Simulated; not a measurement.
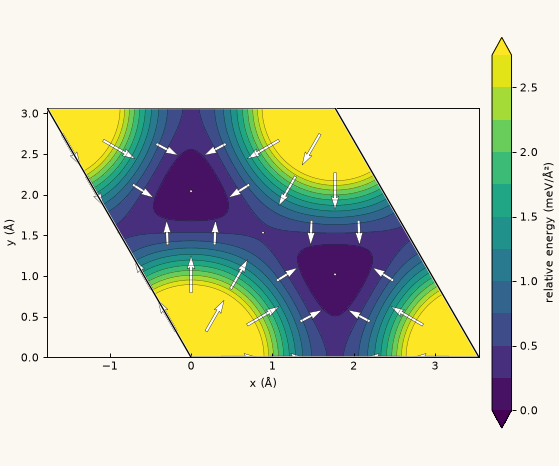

Energy landscape of a bilayer of two PtS₂ sheets (1T type), the upper one turned by 180 degrees about the normal (6 atoms in the cell). The upper layer of a bilayer is slid over the lower one; relaxed at each slide: nothing; the origin of the map has S4 above S3; the distance between the facing planes is held at 3.44 Å. Places are given modulo a cell vector. The map is drawn in real space over the plane of the slide. The grid has 6 × 6 points; 7 points were computed and 29 follow by symmetry. Energies are in meV/Å², from the lowest grid point. At a held distance the lowest stacking need not be the one that binds best once the distance relaxes. Computed with DFT PBE+D3(BJ), scalar-relativistic, plane waves, PAW. Settings: cutoff 420 eV, k-mesh 9×9×1, gaussian smearing 0.05 eV, no spin polarisation.

Drawn: filled contours, arrows along the force (downhill), their lengths compressed, the outline of one cell of the plane, one colour for all values above the top of the scale. Between grid points the surface is interpolated. 

**Describe this landscape.**

The lowest grid point is at (2/6, 4/6) of the cell vectors; the map holds 2 wells of about this depth. The highest grid point, (0/6, 0/6) of the cell vectors, lies 5.43 meV/Å² above the lowest. On the interpolated surface the easiest way out of the lowest well to a well of about the same depth near (4/6, 2/6) of the cell vectors passes a barrier of about 0.46 meV/Å². Facing atoms of the upper layer at the lowest point: S above S of a deeper plane, the Pt behind them above S; at the highest: S above S, the Pt behind them above Pt.

The whole map (7 points run) took 6.2 min on 1 thread of Arm Neoverse N1, with other jobs on the host.

PAW datasets: the set soft_1.
